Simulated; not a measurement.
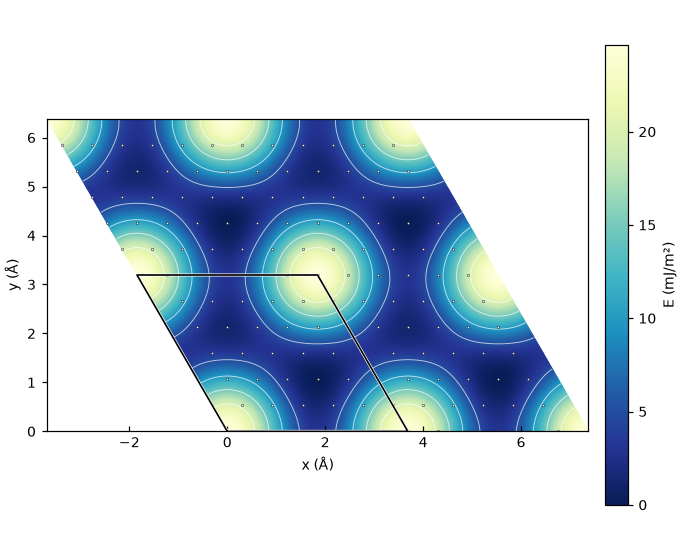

A bilayer of two YCl sheets (8 atoms in the cell). The upper layer of a bilayer is slid over the lower one; relaxed at each slide: nothing; the origin of the map has Cl5 above Cl4; the distance between the facing planes is held at 3.56 Å. Places are given modulo a cell vector. The map is drawn in real space over the plane of the slide. Grid: 6 × 6 points; 10 points were computed and 26 follow by symmetry. Energies are in mJ/m², from the lowest grid point. At a held distance the lowest stacking need not be the one that binds best once the distance relaxes. These are results of DFT PBE+D3(BJ), scalar-relativistic, plane waves, PAW, not measurements. Settings: cutoff 420 eV, k-mesh 9×9×1, gaussian smearing 0.1 eV, no spin polarisation.

In the figure: a smooth colour map with a few white contour lines, dots at the grid points, the outline of one cell of the 2 × 2 shown. Between grid points the surface is interpolated.

The lowest grid point is at (4/6, 2/6) of the cell vectors. There is a further well near (2/6, 4/6) of the cell vectors (1.2 mJ/m² above the lowest at that grid point). The highest grid point, (0/6, 0/6) of the cell vectors, lies 24.6 mJ/m² above the lowest. On the interpolated surface the easiest way out of the lowest well to the well at (2/6, 4/6) of the cell vectors passes a barrier of about 3 mJ/m². Facing atoms of the upper layer at the lowest point: Cl above Y of a deeper plane, the Y behind them above Cl; at the highest: Cl above Cl, the Y behind them above Y.

The scan is repeated with relaxation at each point (the heights of all atoms); all else is set up alike. 

Q: What will the new map look like?

A: The lowest place stays at (4/6, 2/6) of the cell vectors. The span from the lowest to the highest grid point grows from 24.6 to 64.4 mJ/m². The easiest pass out of the lowest well goes from about 3 to about 15 mJ/m² on the interpolated surfaces. Higher wells of the new map: (2/6, 4/6) of the cell vectors, 1.7 mJ/m² up (that grid point lay 1.2 mJ/m² up before). In the new map: facing atoms of the upper layer at the lowest point: Cl above Y of a deeper plane, the Y behind them above Cl; at the highest: Cl above Cl, the Y behind them above Y. The relaxed distance between the facing planes is 3.00 Å at the lowest and 3.55 Å at the highest point.

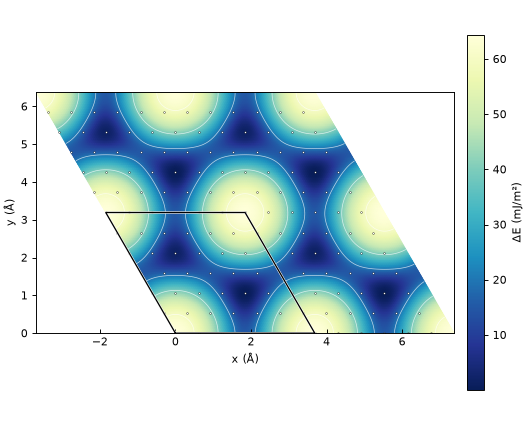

The map after the change, on a colour scale of its own. The picture shows a smooth colour map with a few white contour lines, dots at the grid points, the outline of one cell of the 2 × 2 shown. Between grid points the surface is interpolated.

Of two timed runs behind this (inputs of 8 atoms), the shorter took 7 min of wall time and the longer 16 min, on one thread of AMD EPYC 9R45 (Zen 5) or Arm Neoverse V1. Launch command: `dft run input.yaml --threads 1 --pin off --max-ram 3072MiB --backend cpu --events-out ev --progress --plain --runs-dir out`. The hosts were shared, and the program was a development build.
